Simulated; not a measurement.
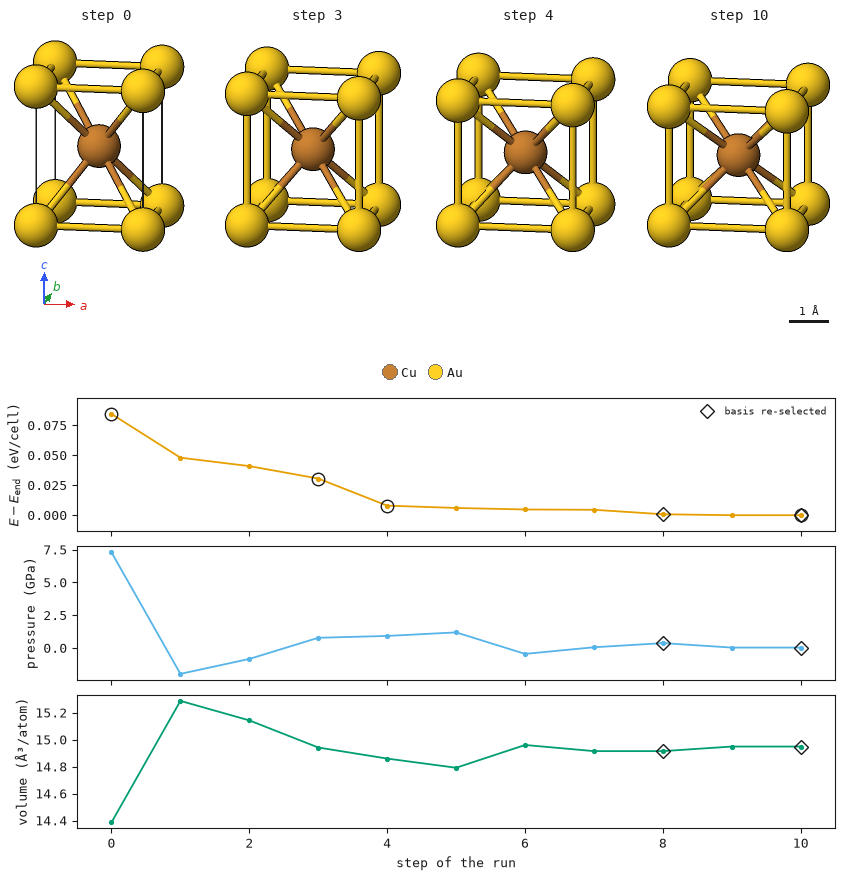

Frames of a relaxation of a crystal of CuAu (built on the database_123 type) (coarse preliminary run), marked on the history of the run. A ball-and-stick model of the cell of the calculation, seen slightly off an axis.

Case: structure reported for this formula (P4/mmm, No. 123).

All numbers below come from an electronic-structure code, DFT PBE, scalar-relativistic, plane waves, PAW.

Input file:
```yaml
crystal:
  lattice:
    - [2.8, 0.0, 0.0]
    - [0.0, 2.8, 0.0]
    - [0.0, 0.0, 3.67]
  atoms:
    - { symbol: Cu, position: [0.5, 0.5, 0.5] }
    - { symbol: Au, position: [0.0, 0.0, 0.0] }
basis:
  ecutwfc: 420
kpoints:
  mp_grid: { grid: [6, 6, 6] }
hamiltonian:
  xc: pbe
scf:
  occupations: { method: gaussian, width: 0.1 }
  lower_state_search: "off"
output:
  forces: true
  stress: true
  eigenvalues: true
relax:
  adjacent_minimum: "off"
  f_tol: 0.04
  max_steps: 70
  cell: { stress_tol: 0.4 }
```

Command:
```bash
dft run input.yaml --threads 1 --pin off --max-ram 2560MiB --backend cpu --events-out ev --progress --plain --runs-dir out
```

Question: What happens along the run?

Answer: After 8 accepted moves (10 points after the start) the energy has fallen by 84.5 meV per cell of the calculation. All forces vanish by symmetry, so only the cell relaxes. The pressure goes from 7.30 to 0.04 GPa. At 2 points the geometry stayed and the basis and grid were re-selected for the new cell (energy shift of 3.7 meV per cell of the calculation at most each time). The atoms keep their places relative to the cell (all moves are under 0.005 Å). The volume changes by +3.9 %, with a = b 2.800 → 3.086 Å (+10.2 %), c 3.670 → 3.138 Å (−14.5 %). Among the contacts that change: Au2–Au2 3.670 → 3.138 Å, Cu1–Cu1 3.670 → 3.138 Å, Au2–Au2 (another image) 2.800 → 3.086 Å, Cu1–Cu1 (another image) 2.800 → 3.086 Å. The space group, which depends on the tolerance, stays P4/mmm (No. 123). Energy changes below include the shifts from bases selected anew. From step 0 to 3: volume +3.9 %, energy −53.9 meV per cell of the calculation. From step 3 to 4: volume −0.5 %, energy −22.6 meV per cell of the calculation. From step 4 to 10: volume +0.6 %, energy −8.0 meV per cell of the calculation.

```csv
step,"E − E(0), meV/atom","pressure, GPa","volume, Å³/atom",note
0,0.00,7.30,14.386,
1,-18.24,-1.97,15.288,
2,-21.77,-0.83,15.143,
3,-26.95,0.78,14.942,
4,-38.27,0.93,14.860,
5,-39.24,1.20,14.792,
6,-39.87,-0.44,14.961,
7,-39.99,0.06,14.915,
8,-41.86,0.38,14.915,"same geometry, new basis"
9,-42.26,0.04,14.949,
10,-42.26,0.04,14.949,"same geometry, new basis"
```

Limits of the set-up: the k-point mesh may be coarse for a cell with partly filled bands.

Time and hardware: the PBE cell relaxation behind this (2 atoms in its input) took 20 s on one thread of Arm Neoverse V2, with a peak memory of 0.31 GiB. The host was shared, so the time is rough. The program was a development build.
